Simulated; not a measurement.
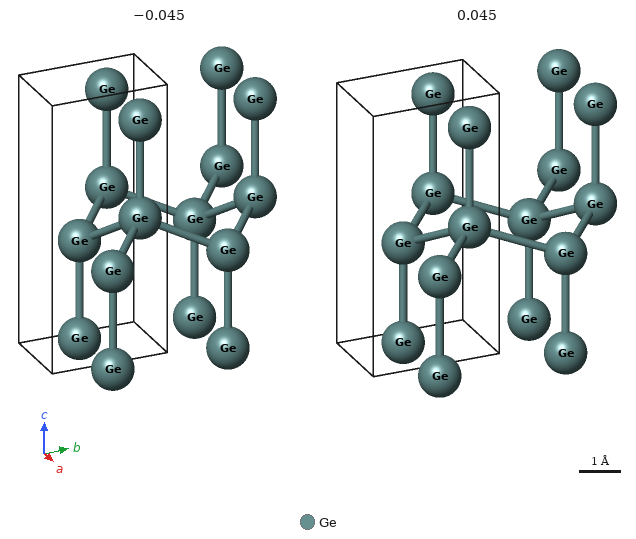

Solid Ge (set up in P6_3/mmc), under biaxial strain in the a–b plane (c and atoms relaxed), with energies (extrapolated to zero smearing) counted from the relaxed crystal, which is the row at zero. The picture shows the first and the last member. A ball-and-stick model of the cell of the calculation, repeated 2 × 2 × 1 with one cell outlined, seen slightly off an axis.

Computed with an electronic-structure code: DFT PBEsol, scalar-relativistic, plane waves, PAW. Settings: plane-wave cutoff 420 eV; k-point mesh 18 × 18 × 8; occupations gaussian; smearing width 0.1 eV; no spin polarisation; force threshold 0.008 eV/Å.

```
strain  energy (meV/atom)  a (Å)  c (Å)
−0.045              54.15  3.817  6.705
 −0.03                  ?      ?      ?
−0.015               5.59  3.937  6.628
   0.0               0.00  3.997  6.596
 0.015               5.42  4.057  6.568
  0.03              20.36  4.117  6.539
 0.045              43.44  4.177  6.512
```

**Fill in the missing row.**

A parabola through three neighbouring rows (−0.045, −0.015, 0.0) gives, with Lagrange weights, (0.3333)(54.15) + (1.0000)(5.59) + (−0.3333)(0.00) = 23.64 meV/atom. The calculation gives 23.25 meV/atom (a = 3.877 Å, c = 6.663 Å). The estimate is 0.39 meV/atom too high. From the first member to the last: Ge–Ge 2.383 → 2.531 Å, Ge–Ge 2.446 → 2.486 Å.

The whole series:

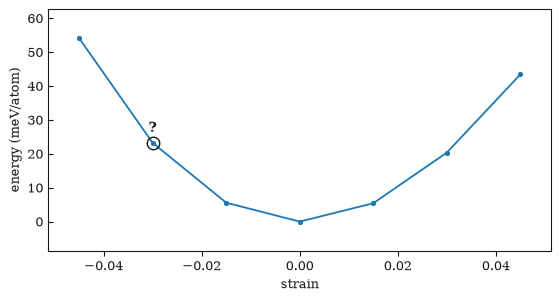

Wall times with 4 atoms in the input, where recorded: PBEsol single point, 22 s; PBEsol cell relaxation (6 runs), 79 s to 2 min each. They ran on one thread of Intel Xeon Platinum 8488C (Sapphire Rapids). Launch command: `dft run input.yaml --threads 1 --pin off --max-ram 2560MiB --backend cpu --events-out ev --progress --plain --runs-dir out`. The times give a sense of scale, and aren't a controlled comparison. The hosts were shared with other jobs. The program was a development build.
